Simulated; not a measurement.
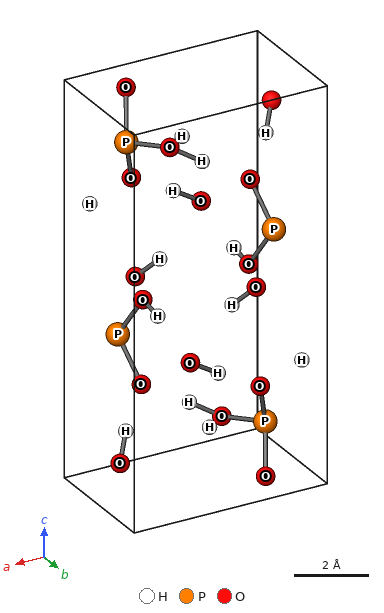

Structure drawing (ball-and-stick), viewed from a general direction. The frame is the conventional unit cell; atoms at its boundary are shown with their periodic copies.

Cell constants: a = 5.75 Å, b = 4.73 Å, c = 11.49 Å, α = 90.00°, β = 95.80°, γ = 90.00°.

The composition is PH3O4.

Q: What does the coordination shell of H look like?

A: Each H has one O at about 1.0 Å.

Q: What is the topology of the bonding, in broad terms?

A: The bonds build separate PH3O4 groups.

Provenance: a structure listed in the Materials Project. Earlier steps of the study may have refined or changed the cell and positions. An electronic-structure calculation with the program was run on it.

Time and hardware: the run behind this (32 atoms in its input) took 1.8 min (wall time) on one thread of Arm Neoverse V2. The host was shared with other jobs. The program was a development build.
